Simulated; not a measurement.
System: ZrO₂, space group Pnma (No. 62).

Structure:
```
CELL_PARAMETERS angstrom
5.79518 0.00000 0.00000
0.00000 5.35926 0.00000
0.00000 0.00000 4.96498
ATOMIC_POSITIONS crystal
Zr 0.85665 0.25000 0.41744
Zr 0.64335 0.75000 0.91744
Zr 0.35665 0.25000 0.08256
Zr 0.14335 0.75000 0.58256
O 0.61695 0.01295 0.22336
O 0.88305 0.98705 0.72336
O 0.61695 0.48705 0.22336
O 0.88305 0.51295 0.72336
O 0.11695 0.01295 0.27664
O 0.38305 0.98705 0.77664
O 0.11695 0.48705 0.27664
O 0.38305 0.51295 0.77664
```

Method: Born effective charges by linear response at the zone centre, in units of the proton charge, Cartesian axes of the given cell; DFT, PBEsol, plane waves, PAW. Level: PBEsol, no spin polarisation.

- periodic directions: 3
- potentials: PAW
- wave cutoff: 420 eV
- k mesh: 4×4×4

Predict the mean Born effective charge of each atom. The cases: Zr 1; Zr 2; Zr 3; Zr 4; O 1; O 2; O 3; O 4; O 5; O 6; O 7; O 8.

Zr 1, Zr 2, Zr 3 and Zr 4 share the largest size, 5.01 e, and the charges add up to 0.00 e. Zr 1, Zr 2, Zr 3 and Zr 4 are equally anisotropic; for Zr 1: its diagonal components run from 4.32 to 6.07 e. The Born charge xx, in e, is 4.629 for Zr 1, 4.629 for Zr 2, 4.629 for Zr 3, 4.629 for Zr 4, −2.314 for O 1, −2.314 for O 2, −2.314 for O 3, −2.314 for O 4, −2.314 for O 5, −2.314 for O 6, −2.314 for O 7 and −2.314 for O 8. The Born charge zz, in e, is 4.316 for Zr 1, 4.316 for Zr 2, 4.316 for Zr 3, 4.316 for Zr 4, −2.158 for O 1, −2.158 for O 2, −2.158 for O 3, −2.158 for O 4, −2.158 for O 5, −2.158 for O 6, −2.158 for O 7 and −2.158 for O 8.

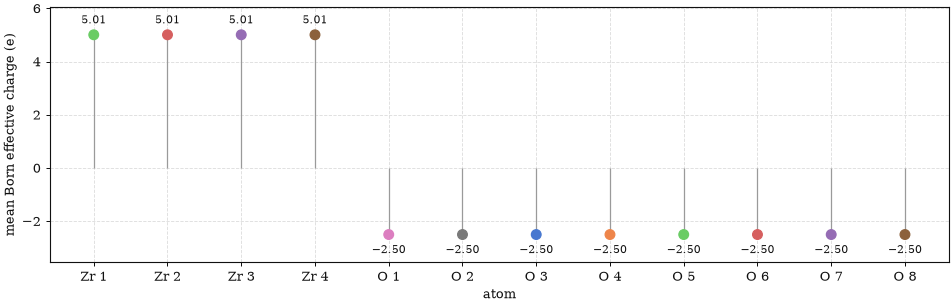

Limits of the calculation: empty bands loosely converged; reference bands not vouched for.

Run time: the PBEsol phonon run behind this needed 68 s of wall time on one NVIDIA H100 GPU, with 2 threads of AMD EPYC 7R13 (Zen 3). The host was shared, so the time is rough. The program was a development build.
